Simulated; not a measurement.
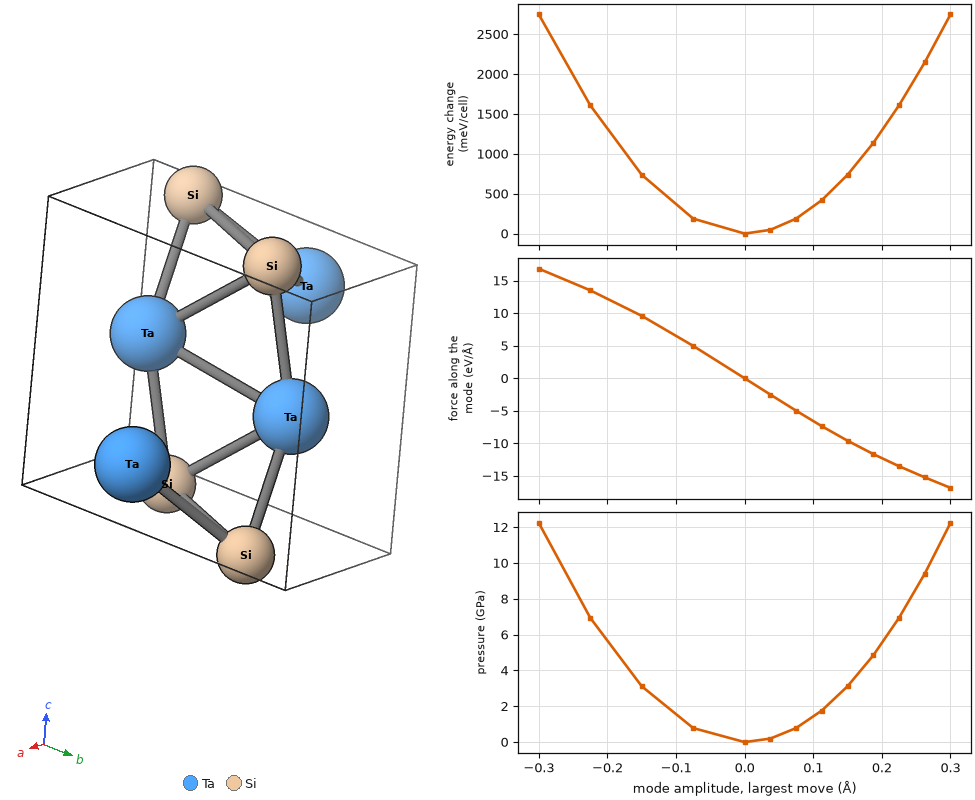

**Figure.** Energy change, force along the mode and pressure against mode amplitude for Ta₂Si, space group I4/mcm (No. 140). The cell is drawn beside the plot.

The points at mode amplitude −0.225, −0.075, 0.15 and 0.3 follow from computed ones by symmetry.

The energy rises on both sides of the starting structure, which is therefore the lowest of these points. The energy change is 2747.2 meV/cell at mode amplitude −0.3000 Å and 2747.2 meV/cell at 0.3000 Å; the lowest computed point is at mode amplitude 0.0000 Å (0.0 meV/cell), in a single well. The force along the mode falls from 16.8 eV/Å at mode amplitude −0.3000 Å to −16.8 eV/Å at 0.3000 Å, and changes sign near 0.000 Å. The pressure goes from 12.2 GPa at mode amplitude −0.3000 Å to 12.2 GPa at 0.3000 Å, not monotonically, with a low of 0.0 GPa at 0.0000 Å. The harmonic force constant k (E = k x²/2 near the start) is 67.2 eV/Å².

Computed with an electronic-structure code: a normal mode of the cell frozen into a crystal at growing amplitude, by plane-wave density functional theory with PAW datasets, free energies less that of the undisturbed cell, pressure positive in compression; scalar-relativistic. Level: PBEsol, no spin polarisation.

wave cutoff 420 eV; k mesh 12×12×12; occupations Gaussian; smearing width 0.15 eV; k shift (0, 0, 0) (mesh steps); start relaxed.

Starting cell:
```xyz
6
Lattice="-3.0684 3.0684 2.5199 3.0684 -3.0684 2.5199 3.0684 3.0684 -2.5199" Properties=species:S:1:pos:R:3 pbc="T T T"
Ta    2.0677    1.0007    2.5199
Ta   -1.0007    2.0677    2.5199
Ta    1.0007    2.0677    0.0000
Ta    4.0691    1.0007    0.0000
Si    0.0000    0.0000    1.2599
Si    0.0000    0.0000    3.7798
```

Displacement pattern for amplitude 1 (x, y, z for each atom, in the order of the cell):
```csv
atom,x,y,z
Ta1,0.00,0.00,1.00
Ta2,0.00,0.00,-1.00
Ta3,0.00,0.00,1.00
Ta4,0.00,0.00,-1.00
Si5,0.00,0.00,0.00
Si6,0.00,0.00,0.00
```

Time and hardware: 9 of the runs behind this (PBEsol single point; inputs of 6 atoms) needed 4.5 to 7.7 s of wall time each (median 6.5 s), on 2 threads of AMD EPYC 9R45 (Zen 5). Launch command: `dft run input.yaml --threads 2 --pin off --max-ram 5120MiB --backend cpu --events-out ev --progress --plain --runs-dir out`. The hosts were shared with other jobs. The program was a development build.
